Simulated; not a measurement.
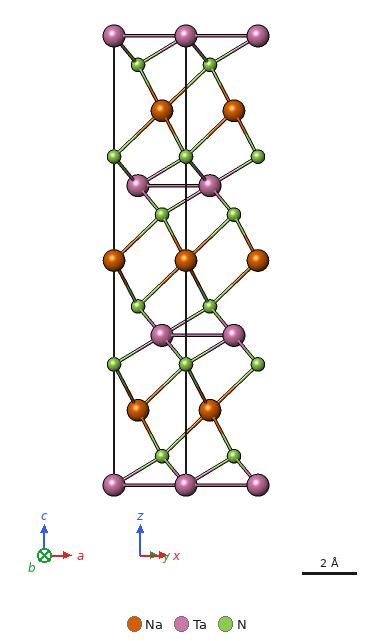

Crystalline NaTaN2 (R-3m): the ratio of the cell's length along z to its lengths across, counted as 1 for the reference, is changed at fixed volume (a c/a path), with the atoms kept at their fractional coordinates. x, y and z are the Cartesian axes of the input. The picture shows the reference cell. A ball-and-stick model of the conventional cell (3 times the calculation's cell), repeated 2 × 2 × 1 with one cell outlined, seen along the b axis. Lengths and directions refer to the drawn axes.

Computed with an electronic-structure code, DFT PBE, scalar-relativistic, plane waves, PAW. (plane-wave cutoff 420 eV; k-point mesh 12 × 12 × 12; occupations gaussian; smearing width 0.05 eV; no spin polarisation). Energies (free energies at the smearing named) are counted from the cell as listed in its source, which wasn't relaxed.

Input
```yaml
crystal:
  lattice:
    - [1.5623141876, 0.9020025168, 5.6319302551]
    - [-1.5623141876, 0.9020025168, 5.6319302551]
    - [0.0, -1.8040050336, 5.6319302551]
  atoms:
    - { symbol: Na, position: [0.5, 0.5, 0.5] }
    - { symbol: Ta, position: [0.0, 0.0, 0.0] }
    - { symbol: "N", position: [0.73117881, 0.73117881, 0.73117881] }
    - { symbol: "N", position: [0.26882119, 0.26882119, 0.26882119] }
basis:
  ecutwfc: 420
kpoints:
  mp_grid: { grid: [12, 12, 12] }
hamiltonian:
  xc: pbe
scf:
  occupations: { method: gaussian, width: 0.05 }
output:
  forces: true
  stress: true
  eigenvalues: true
```

> Give the energy at each point (the relative ratio: 0.80, 0.85, 0.92, 0.96, 1.00, 1.05, 1.10, 1.20, 1.30).

```
axial ratio over its reference value  E − E(ref) (meV/atom)
                                0.80                    269
                                0.85                    152
                                0.92                     44
                                0.96                     11
                                1.00                      0
                                1.05                     14
                                1.10                     58
                                1.20                    228
                                1.30                    488
```

The lowest computed point lies at the relative ratio 1.00 (0 meV/atom). The end points stand at 269 meV/atom (0.80) and 488 meV/atom (1.30). The unrelaxed reference is under a pressure of 3.1 GPa. The distortion keeps the space group R-3m. At the relative ratio 1.30 the cell of the drawing goes a 3.125 → 2.863 Å, b 3.125 → 2.863 Å, c 16.896 → 20.125 Å. The band gap on the mesh, 1.32 eV in the reference, closes at 1.30.

Time and hardware: 9 of the runs behind this (PBE single point; inputs of 4 atoms) took 6.7 to 8.1 s of wall time each (median 7.1 s), on one thread (processor not recorded). The program was a development build.
